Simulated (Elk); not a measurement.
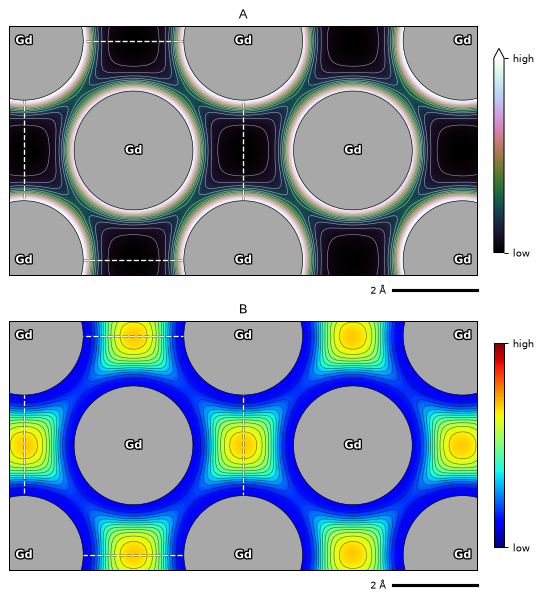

Gd: 2 fields on the (100) plane of the conventional cell, with unlabelled colour scales. Grey discs cover the atomic cores.

Space group Fm-3m; a cell that goes back to a database of computed crystals (as listed there, or changed since), not necessarily the ambient phase; the SCF solution may not be the lowest one; spin-polarised.

The calculation used Kohn-Sham DFT of a periodic cell, PBE, APW+lo converged (Elk 11.2.3 (patched build)).

Question: The panels show electron density and electron localisation function in some order. Assign them.

Answer: Panel A: electron density. Panel B: electron localisation function. From the grid: Gd–Gd (3.66 Å): the density is about 0.09 e/Å³ at the midpoint; the ELF is about 0.15 at the midpoint; no shared electron pair shows on this line.

The PBE single point behind this needed 54 s (wall time) on 4 threads of Arm Neoverse V2. Launch command: `OMP_NUM_THREADS=4 elk`. The host was shared, so the time is rough.
